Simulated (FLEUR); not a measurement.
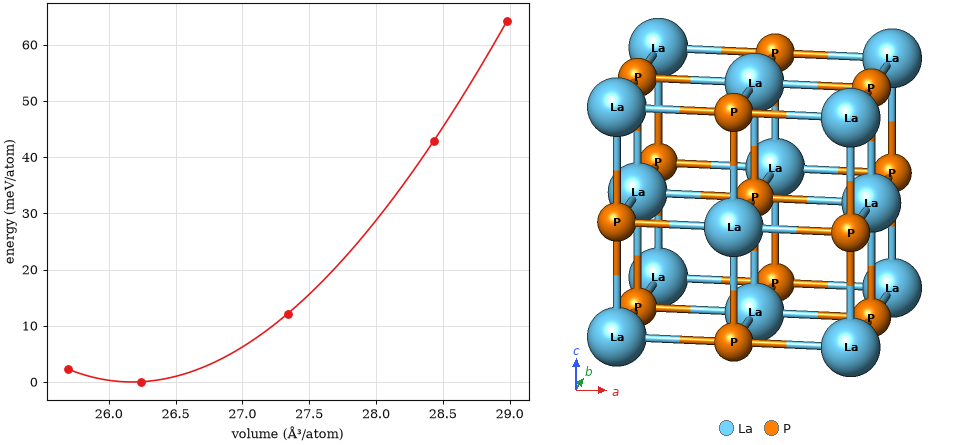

The figure shows the energy against volume for LaP, space group Fm-3m (No. 225). The conventional cell is drawn beside the plot.

Cell as given: a = 4.260 Å, b = 4.260 Å, c = 4.260 Å, α = 60.00°, β = 60.00°, γ = 60.00°; 2 atoms.

Computed with FLEUR MaX-R8.1 (later development tree): all-electron LAPW DFT, no spin polarisation; energies at scaled volumes of the given cell, shape and fractions fixed, counted from the fit's minimum, third-order Birch-Murnaghan fit. Level: LDA.

- k mesh: 8×8×8
- occupations: Fermi–Dirac
- smearing width: 0.05 eV
- potentials: all electron
- program settings: basis FLAPW, kmax 4.47 1/bohr

The numbers behind the figure:

| volume (Å³/atom) | energy (meV/atom) |
| --- | --- |
| 25.70 | 2.26 |
| 26.25 | 0.05 |
| 27.34 | 12.14 |
| 28.43 | 42.87 |
| 28.98 | 64.14 |
